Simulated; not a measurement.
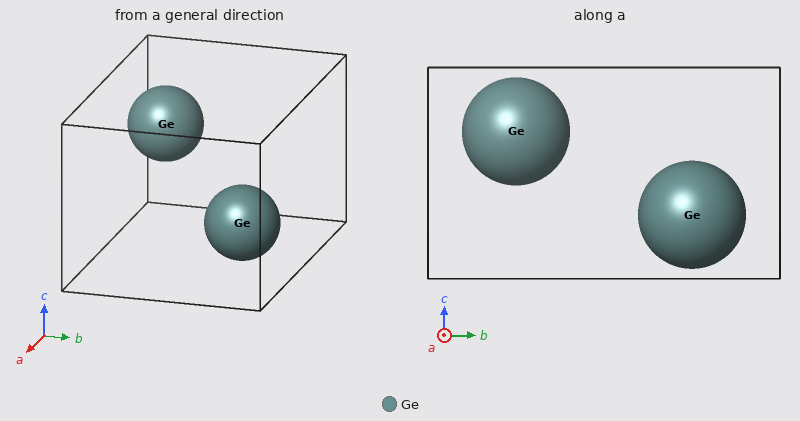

This spheres-only model is shown from a general direction and along the a axis. The lines enclose the conventional unit cell; boundary atoms appear with their images.

The cell is given by a = 3.00 Å, b = 4.62 Å, c = 3.13 Å, α = 90.00°, β = 117.64°, γ = 90.00°.

**How many atoms belong to the cell?**

2 (germanium), counting shared atoms by their share.

**Name the space group.**

P2_1/m (No. 11), with Ge on 2e.

Its origin is a structure listed in the Materials Project. The cell was then strained or its atoms displaced on purpose. It went into a calculation with the program.

Timing: the PBE single point behind this (2 atoms in its input) took 18 s of wall time on one thread (processor not recorded). The program was a development build.
